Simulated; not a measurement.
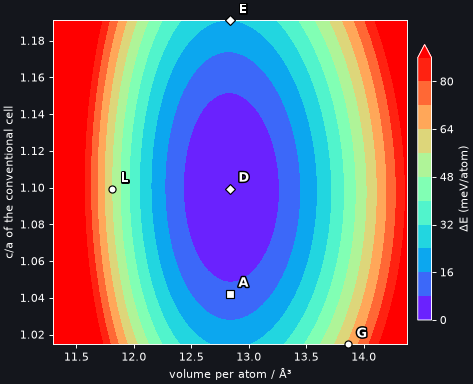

SiO2 (P3_121, No. 152; 9 atoms in the cell). The energy is mapped over volume and the cell's shape. First axis: volume per atom. Second axis: c/a of the conventional cell. Nothing is relaxed (fractional coordinates fixed). Grid: 7 × 7 points. Points are written as (first, second). Energies are in meV/atom, from the lowest grid point. Computed with DFT PBEsol, scalar-relativistic, plane waves, PAW. Settings: cutoff 520 eV, k-mesh 6×6×6, gaussian smearing 0.05 eV, no spin polarisation.

The picture shows filled contours, one colour for all values above the top of the scale, lettered points. Between grid points the surface is interpolated.

### Is A the lowest point of the computed grid?

No. A lies 10 meV/atom above the lowest grid point, which is at (12.84 Å³, 1.099).

### Rank the lettered points by energy, lowest first.

D (0 meV/atom), A (10 meV/atom), E (24 meV/atom), L (56 meV/atom), G (65 meV/atom).

PAW datasets: the set soft_1.

Run time: the run behind this (9 atoms in its input) took 13 min (wall time) on 2 threads of Arm Neoverse N1. Command: `dft run input.yaml --threads 2 --pin off --max-ram 4096MiB --backend cpu --events-out ev --progress --plain --runs-dir out`. The host was shared, and the program was a development build.
